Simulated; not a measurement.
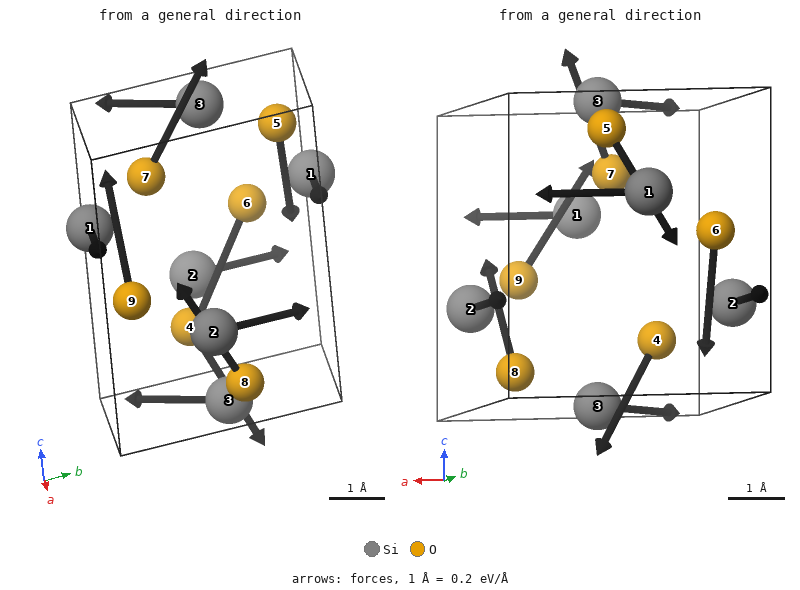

Spheres-only representation of a periodic structure, projected from two general directions. The parallelepiped is the simulation cell. The arrows are the computed forces on the atoms.

System: SiO2. Electronic-structure method: DFT PBE+D3(BJ), scalar-relativistic, plane waves, PAW. Parameters: a cutoff energy of 420 eV, a 6×6×4 grid in reciprocal space, Gaussian smearing of 0.05 eV, no spin polarisation.

> Would an optimiser stop at this geometry?

No. The atoms still feel forces of up to about 0.45 eV/Å, far above a usual threshold of 0.01 to 0.03 eV/Å.

The initial geometry was a structure as deposited in the Crystallography Open Database. The cell was then strained or its atoms displaced on purpose. A calculation with the program used it as input.

Run time: the PBE+D3(BJ) single point behind this (9 atoms in its input) needed 2.5 s on 2 threads of Intel Xeon 6975P-C (Granite Rapids), with a peak memory of 0.44 GiB. The host was shared, and the program was a development build.
